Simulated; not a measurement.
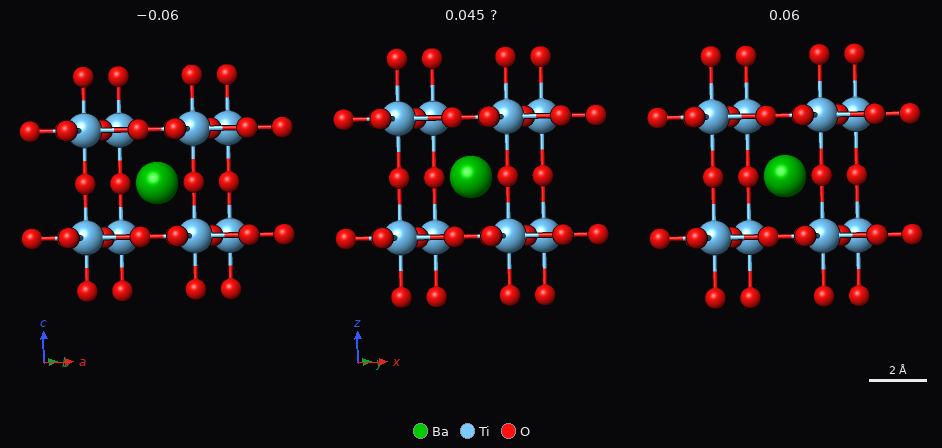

A scan of a crystal of BaTiO3 (Pm-3m): the cell is strained along z alone, with the atoms kept at their fractional coordinates. x, y and z are the Cartesian axes of the input. The picture is a ball-and-stick view of the cell of the calculation, seen along the b axis, with a slight tilt.

Level of theory: DFT PBE, scalar-relativistic, plane waves, PAW. (plane-wave cutoff 420 eV; k-point mesh 8 × 8 × 8; occupations gaussian; smearing width 0.05 eV; no spin polarisation). Energies (free energies at the smearing named) are counted from the relaxed crystal.

```csv
strain,energy change (meV/atom)
−0.0600,51.1
−0.0450,27.2
−0.0300,11.5
−0.0150,2.7
0.0000,0.0
0.0150,2.4
0.0300,9.3
0.0450,?
0.0525,26.3
0.0600,33.5
```

> Fill in the missing row.

A straight line between the two neighbours gives 20.6 meV/atom. A cubic through the four nearest rows (0.0150, 0.0300, 0.0525, 0.0600) gives, with Lagrange weights, (−0.0667)(2.4) + (0.3333)(9.3) + (1.0667)(26.3) + (−0.3333)(33.5) = 19.8 meV/atom. The calculation gives 19.8 meV/atom, so the cubic is right to the digits shown and the straight line 0.8 meV/atom too high, as the curve bends upwards here.

The whole profile:

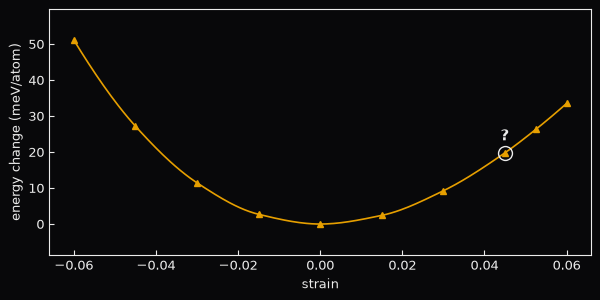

Cost: 10 of the runs behind this (PBE single point; inputs of 5 atoms) needed 4.6 to 9.8 s of wall time each (median 7.1 s), on one thread of Arm Neoverse V2. Launch command: `dft run input.yaml --threads 1 --pin off --max-ram 2560MiB --backend cpu --events-out ev --progress --plain --runs-dir out`. The hosts were shared with other jobs. The program was a development build.
